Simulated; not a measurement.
HfPbO3

```yaml
crystal:
  lattice:
    - [4.09058, 0.00000, 0.00000]
    - [0.00000, 4.09058, 0.00000]
    - [0.00000, 0.00000, 4.09058]
  atoms:
    - { symbol: Hf, position: [0.50000, 0.50000, 0.50000] }
    - { symbol: Pb, position: [0.00000, 0.00000, 0.00000] }
    - { symbol: O, position: [0.00000, 0.50000, 0.50000] }
    - { symbol: O, position: [0.50000, 0.00000, 0.50000] }
    - { symbol: O, position: [0.50000, 0.50000, 0.00000] }
```

Space group Pm-3m; a structure from a database of computed crystals, not necessarily the ambient phase; changed on purpose from its base cell (volume × 0.97); computed pressure about 6 GPa in this cell.

Theory: DFT r2SCAN, scalar-relativistic, plane waves, PAW.

**What will maps of the valence pseudo-density and electron localisation function show?**

Hf–O (2.05 Å): the density is about 0.84 e/Å³ at the midpoint; the ELF peaks at about 0.85 in the valence shell of O, 0.6 Å from its nucleus, and drops to about 0.15 between the two atoms; no localised pair shows between them.
Pb–O (2.89 Å): ρ is about 0.15 e/Å³ halfway; the ELF is about 0.10 at the midpoint: no shared electron pair shows on this line.

**Metal or insulator at this level of theory?**

It is gapped, with a Kohn–Sham gap of 2.9 eV on the k-point mesh, an upper bound to the gap of this method.

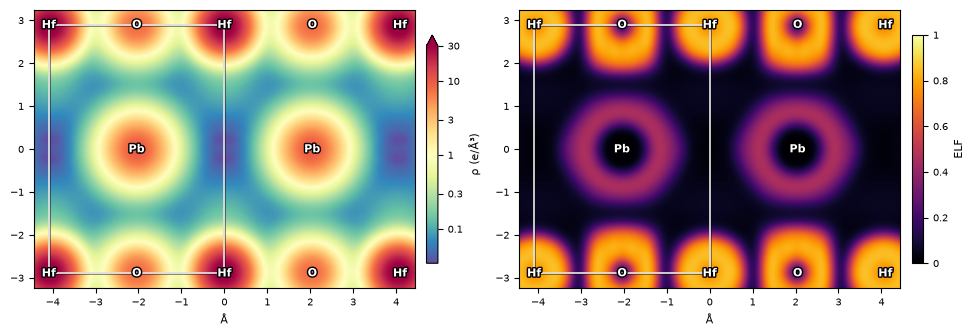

Computed valence pseudo-density and electron localisation function on the (101̄) plane of the conventional cell, in this order. 

In a PAW calculation such maps are meaningful between the atoms, not at the nuclei.

Cost: the r2SCAN single point behind this (5 atoms in its input) took 4.9 s of wall time on 2 threads of Arm Neoverse V1. Launch command: `dft run input.yaml --threads 2 --pin off --max-ram 5120MiB --backend cpu --events-out ev --progress --plain --runs-dir out`. The host was shared, and the program was a development build.
